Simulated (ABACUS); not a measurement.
# Hf2S (P6_3/mmc) in ABACUS: reference runs, part 2 of 2

ABACUS 3.10.1. The steps go on from the part before.

## Step 3: Single point, PBE (atoms moved at random, drawn with an rms of 0.05 Å)

Input file INPUT:

```
INPUT_PARAMETERS
suffix              Hf2S
calculation         scf
basis_type          pw
pseudo_dir          ./
symmetry            1
dft_functional      pbe
ecutwfc             58
pseudo_rcut         10
nspin               1
nbands              36
ks_solver           dav
smearing_method     fd
smearing_sigma      0.00367493
scf_thr             1e-08
scf_nmax            100
mixing_type         broyden
mixing_beta         0.7
cal_force           1
cal_stress          1
out_chg             1
out_pot             2
out_elf             1
```

Input file STRU:

```
ATOMIC_SPECIES
Hf 178.4900 Hf.upf
S 32.0600 S.upf

LATTICE_CONSTANT
1.8897261246

LATTICE_VECTORS
3.3742737662 0.0000000000 0.0000000000
-1.6871368831 2.9222068008 0.0000000000
0.0000000000 0.0000000000 11.7174070300

ATOMIC_POSITIONS
Direct

Hf
0.0
4
0.3413330000 0.6597560000 0.1003580000 1 1 1
0.6693530000 0.3429710000 0.6022070000 1 1 1
0.3264080000 0.6690370000 0.3946180000 1 1 1
0.6534750000 0.3397600000 0.9024220000 1 1 1

S
0.0
2
-0.0164320000 -0.0038380000 0.2482260000 1 1 1
-0.0065200000 -0.0174960000 0.7517880000 1 1 1
```

Input file KPT:

```
K_POINTS
0
Gamma
9 9 3 0 0 0
```

Potentials or basis: PseudoDojo NC SR 0.4.1 PBE standard, plane waves.

On the command line:

```sh
OMP_NUM_THREADS=1 mpirun -np 4 abacus > log
```

running log:

```text
ABACUS v3.10.1

               Atomic-orbital Based Ab-initio Computation at UStc

 ------------------------------------------------------------------------------------

 READING GENERAL INFORMATION
                           global_out_dir = OUT.Hf2S/
                           global_in_card = INPUT
                               pseudo_dir = ./
                              orbital_dir =
                                    DSIZE = 4
                                    GSIZE = 1

 READING UNITCELL INFORMATION
                                    ntype = 2
                  lattice constant (Bohr) = 1.88973
              lattice constant (Angstrom) = 1

 READING ATOM TYPE 1
                               atom label = Hf
                      L=0, number of zeta = 1
                      L=1, number of zeta = 1
                      L=2, number of zeta = 1
             number of atom for this type = 4

 READING ATOM TYPE 2
                               atom label = S
                      L=0, number of zeta = 1
                      L=1, number of zeta = 1
                      L=2, number of zeta = 1
             number of atom for this type = 2

                        TOTAL ATOM NUMBER = 6
DIRECT COORDINATES
    atom                   x                   y                   z     mag                  vx                  vy                  vz
taud_Hf1            0.3413330000        0.6597560000        0.1003580000  0.0000        0.0000000000        0.0000000000        0.0000000000
taud_Hf2            0.6693530000        0.3429710000        0.6022070000  0.0000        0.0000000000        0.0000000000        0.0000000000
taud_Hf3            0.3264080000        0.6690370000        0.3946180000  0.0000        0.0000000000        0.0000000000        0.0000000000
taud_Hf4            0.6534750000        0.3397600000        0.9024220000  0.0000        0.0000000000        0.0000000000        0.0000000000
taud_S1            0.9835680000        0.9961620000        0.2482260000  0.0000        0.0000000000        0.0000000000        0.0000000000
taud_S2            0.9934800000        0.9825040000        0.7517880000  0.0000        0.0000000000        0.0000000000        0.0000000000

                          Volume (Bohr^3) = 779.685
                             Volume (A^3) = 115.537

 Lattice vectors: (Cartesian coordinate: in unit of a_0)
             +3.37427                  +0                  +0
             -1.68714            +2.92221                  +0
                   +0                  +0            +11.7174
 Reciprocal vectors: (Cartesian coordinate: in unit of 2 pi/a_0)
             +0.29636           +0.171104                  -0
                   -0           +0.342207                  -0
                   +0                  -0          +0.0853431
 The esolver type has been set to : ksdft_pw

                PAO radial cut off (Bohr) = 10

 Read in pseudopotential file is Hf.upf
                     pseudopotential type = NC
          exchange-correlation functional = PBE
                 nonlocal core correction = 1
                        valence electrons = 12
                                     lmax = 3
                           number of zeta = 4
                     number of projectors = 8
                           L of projector = 0
                           L of projector = 0
                           L of projector = 1
                           L of projector = 1
                           L of projector = 2
                           L of projector = 2
                           L of projector = 3
                           L of projector = 3
                PAO radial cut off (Bohr) = 10

 Read in pseudopotential file is S.upf
                     pseudopotential type = NC
          exchange-correlation functional = PBE
                 nonlocal core correction = 1
                        valence electrons = 6
                                     lmax = 2
                           number of zeta = 2
                     number of projectors = 6
                           L of projector = 0
                           L of projector = 0
                           L of projector = 1
                           L of projector = 1
[... 147 lines left out ...]
                         number of sticks = 199

 PARALLEL PW FOR WAVE FUNCTIONS
     PROC   COLUMNS(POT)             PW
        1             49           2021
        2             50           2030
        3             50           2034
        4             50           2032
 --------------- sum -------------------
        4            199           8117

 SETUP NONLOCAL PSEUDOPOTENTIALS IN PLANE WAVE BASIS
 Hf non-local projectors:
 projector 1 L=0
 projector 2 L=0
 projector 3 L=1
 projector 4 L=1
 projector 5 L=2
 projector 6 L=2
 projector 7 L=3
 projector 8 L=3
 S non-local projectors:
 projector 1 L=0
 projector 2 L=0
 projector 3 L=1
 projector 4 L=1
 projector 5 L=2
 projector 6 L=2
      TOTAL NUMBER OF NONLOCAL PROJECTORS = 164

 Init Non-Local PseudoPotential table :
 Init Non-Local-Pseudopotential done.

                                     npwx = 1477

 Make real space PAO into reciprocal space.
       max mesh points in Pseudopotential = 1001
     dq(describe PAO in reciprocal space) = 0.01
                                    max q = 918

 number of pseudo atomic orbitals for Hf is 4
WARNING: norm of atomic wavefunction # 3 of atomic type Hf is 0.999757, renormalized
WARNING: norm of atomic wavefunction # 4 of atomic type Hf is 0.999781, renormalized

 number of pseudo atomic orbitals for S is 2
WARNING: norm of atomic wavefunction # 2 of atomic type S is 0.999996, renormalized

 -------------------------------------------
 SELF-CONSISTENT
 -------------------------------------------
                                 init_chg = atomic

 PW ALGORITHM --------------- ION=   1  ELEC=   1--------------------------------
 Notice: Threshold on eigenvalues was too large.
 hsover_error=0.6 > DRHO=0.215358
 Origin diag ethr = 0.01
 New diag ethr = 0.000358929

 Density error is 0.210076108633
                          Error Threshold = 0.000358929490122
----------------------------------------------------------
     Energy           Rydberg                 eV
----------------------------------------------------------
 E_KohnSham     -495.8665799490      -6746.6109350796
 E_Harris       -498.4742102184      -6782.0895650195
 E_Fermi        1.0718645568         14.5834654563
----------------------------------------------------------
[... 111 lines left out ...]
 Density error is 1.41198868934e-09
                          Error Threshold = 7.5428262841e-11
----------------------------------------------------------
     Energy           Rydberg                 eV
----------------------------------------------------------
 E_KohnSham     -495.9026929393      -6747.1022775192
 E_KS(sigma->0) -495.9018731316      -6747.0911234630
 E_Harris       -495.9026619279      -6747.1018555865
 E_band         -38.2999385643       -521.0973975244
 E_one_elec     -75.5957260400       -1028.5326185907
 E_Hartree      61.4408440790        835.9455694046
 E_xc           -127.0902255919      -1729.1512281547
 E_Ewald        -354.6559457711      -4825.3416920660
 E_entropy(-TS) -0.0016396154        -0.0223081125
 E_descf        0.0000000000         0.0000000000
 E_exx          0.0000000000         0.0000000000
 E_Fermi        1.0606816117         14.4313136823
----------------------------------------------------------

 charge density convergence is achieved
 final etot is -6747.1022775 eV
 EFERMI = 14.431313682 eV
The vacuum level is 13.871032696 eV

 STATE ENERGY(eV) AND OCCUPATIONS    NSPIN == 1
 1/122 kpoint (Cartesian) = 0.0000 0.0000 0.0000 (1455 pws)
       1       -47.8878     0.00823045
       2       -47.8463     0.00823045
       3       -47.8313     0.00823045
       4       -47.7817     0.00823045
       5       -16.8736     0.00823045
       6       -16.7466     0.00823045
[... 218 lines left out ...]
      35        15.7172    1.11474e-13
      36        16.1407    2.33743e-17

[... levels at 116 further k points ...]

------------------------------------------------------------------------------------------
 TOTAL-FORCE (eV/Angstrom)
------------------------------------------------------------------------------------------
                       Hf1        -0.5373454044         0.0841910039         0.1096195506
                       Hf2        -0.0337628763        -0.3326951157        -0.3751118048
                       Hf3        -0.0082277250        -0.0790925330         0.6738274705
                       Hf4         0.3869975611        -0.3312228450        -0.4091949659
                        S1         0.4022184987         0.0999417127         0.0059886527
                        S2        -0.2098800539         0.5588777771        -0.0051289030
------------------------------------------------------------------------------------------

----------------------------------------------------------------
 TOTAL-STRESS (KBAR)
----------------------------------------------------------------
        17.2079786765         3.4524710483         1.6839485540
         3.4524710483        21.7439876931         1.4578641910
         1.6839485540         1.4578641910        34.3988346747
----------------------------------------------------------------
 TOTAL-PRESSURE: 24.450267 KBAR

 --------------------------------------------
 !FINAL_ETOT_IS -6747.1022775192150220 eV
 --------------------------------------------
```

Run time: 97 s. Hardware: 4 MPI ranks of Intel Xeon 6975P-C (Granite Rapids), shared host; peak memory 0.76 GiB.

What came out:

```
Free energy            : -6747.1023 eV
Pressure               : 2.4 GPa
Largest force          : 0.679 eV/Å
Band gap on the k mesh : none (metal or under the smearing width)
```

Forces on the atoms (eV/Å):
```
Hf  -0.537  0.084  0.110
Hf  -0.034 -0.333 -0.375
Hf  -0.008 -0.079  0.674
Hf   0.387 -0.331 -0.409
S    0.402  0.100  0.006
S   -0.210  0.559 -0.005
```

Levels at points of the mesh, in eV from the Fermi level:
| k point | band 27 | band 28 | band 29 | band 30 | band 31 | band 32 | band 33 | band 34 |
| --- | --- | --- | --- | --- | --- | --- | --- | --- |
| (0.00, 0.00, 0.00) | -1.66 | -0.19 | -0.15 | 0.41 | 0.49 | 0.51 | 0.55 | 0.73 |

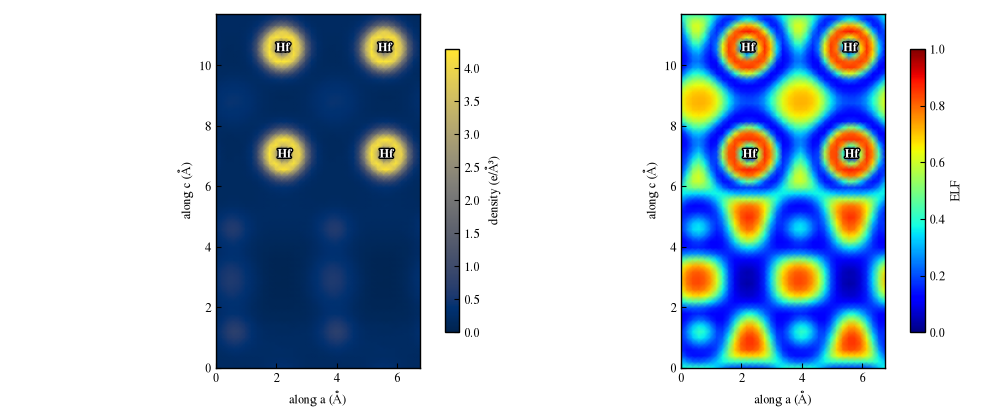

Density (left) and ELF (right) in the ac plane at y = 0.340 (fractional), which holds Hf. Only atoms in the plane are labelled. Both are smooth pseudo-fields of the valence electrons: close to the nuclei they are not physical.

The highest ELF values outside the cores: 0.87 in the shell around S, 0.8 Å from S; 0.87 beside S, off the lines to its neighbours, 0.8 Å from S; 0.86 between the atoms, 1.9 Å from Hf.

Caveat: there are fewer bands than atomic start orbitals, so a level may be missed at k points of high symmetry. Spin-orbit coupling is left out, which matters for the levels of Hf.
